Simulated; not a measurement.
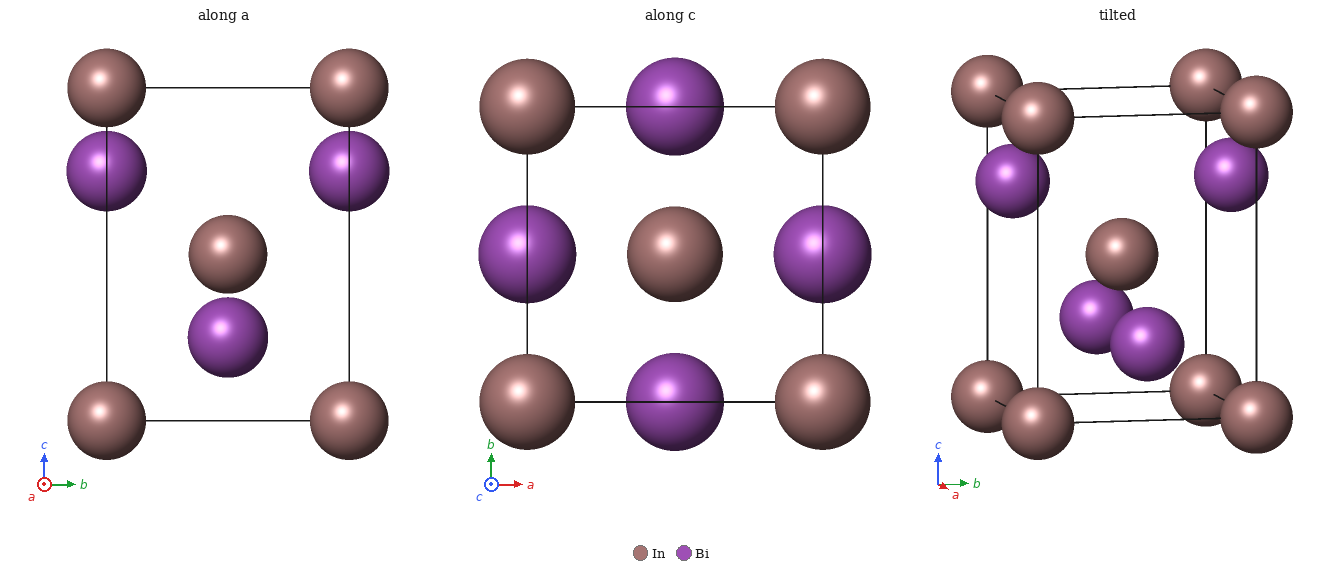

Shown here is a spheres-only view of the crystal, taken along the a axis, along the c axis and slightly off an axis. The parallelepiped is the conventional unit cell. Cell: a = 4.785 Å, b = 4.785 Å, c = 6.564 Å, α = 90.00°, β = 90.00°, γ = 90.00°.

This is InBi. Space group I-4m2 (No. 119), lattice body-centred tetragonal. Content of the cell: 2 In, 2 Bi (Z = 2). Each In atom has four Bi in a tetrahedral arrangement at about 2.9 Å around it. Each Bi has four In in a tetrahedral arrangement at about 2.9 Å.

The structure was taken from a structure listed in the Materials Project. The cell was then strained or its atoms displaced on purpose. It was run through an electronic-structure code as a DFT input.

The PBEsol single point behind this (2 atoms in its input) took 10 s of wall time on one thread (processor not recorded). The program was a development build.
